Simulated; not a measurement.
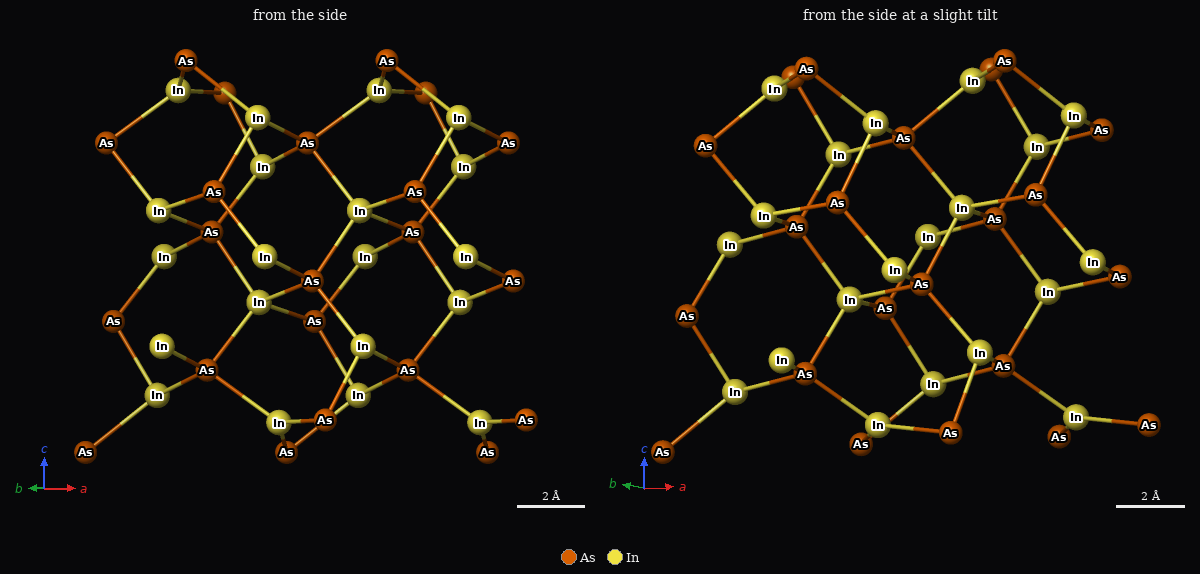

A ball-and-stick picture of a periodic slab, seen from the side and from the side at a slight tilt. The surface normal points up in side views; the vacuum is left out. 2×1 cells are drawn in the plane, with atoms at the edges repeated.

The cell holds 9 In, 10 As. The slab was cut from bulk InAs (F-43m).

> How is each face terminated?

The top face ends in As, the bottom face in As. The two faces are alike.

> What height do the atoms span?

About 12 Å from the lowest to the highest atom.

> Along which plane was the crystal cut?

(2 1 0).

Starting structure: a structure based on an entry of the Crystallography Open Database, from which, or from its relaxed cell, a slab was cut. The atoms were relaxed in a fixed cell with DFT PBEsol, scalar-relativistic, plane waves, PAW.

Timing: the PBEsol relaxation behind this (19 atoms in its input) needed 22 min of wall time on 4 threads of Intel Xeon Platinum 8259CL (Skylake/Cascade Lake), with a peak memory of 4.7 GiB. The host was shared with other jobs. The program was a development build.
